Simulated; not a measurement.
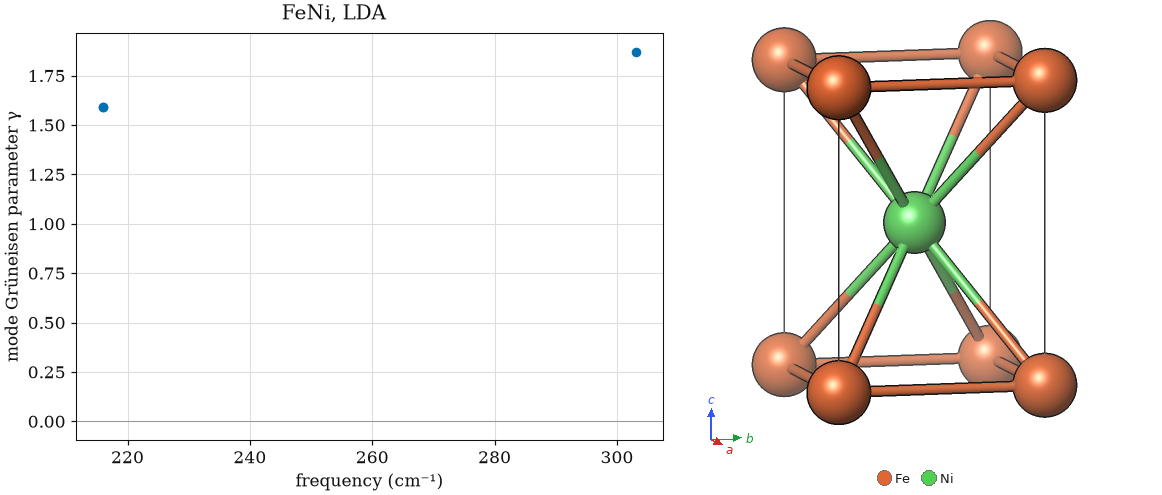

The picture above shows the mode Grüneisen parameters against frequency for FeNi, space group P4/mmm (No. 123). The cell is drawn beside the plot.

The given structure:
```xyz
2
Lattice="2.4270 0.0000 0.0000 0.0000 2.4270 0.0000 0.0000 0.0000 3.5054" Properties=species:S:1:pos:R:3 pbc="T T T"
Fe    0.0000    0.0000    0.0000
Ni    1.2135    1.2135    1.7527
```

Calculation: mode Grüneisen parameters, minus d ln(frequency) over d ln(volume), from cells at 0.98 and 1.02 times the rest volume with shape and atoms relaxed, modes matched by rank; plane waves with PAW datasets, Γ-centred k mesh. Level: LDA, collinear spin. The state reached is ferromagnetic.

wave cutoff 420 eV; k mesh 18×18×12; occupations Gaussian; smearing width 0.2 eV; phonon method linear response; q mesh 1×1×1.

Q: What range do the mode Grüneisen parameters cover, and does any mode soften under pressure?

A: They run from 1.59 to 1.87; none is negative, so every mode shown stiffens under compression.

Caveats: metal sensitive to the k mesh.

Time and hardware: 6 timed runs behind this needed 80 s to 6 min of wall time each (median 2.4 min), on one thread of Arm Neoverse V1 or Intel Xeon 6975P-C (Granite Rapids). The hosts were shared, and the program was a development build.
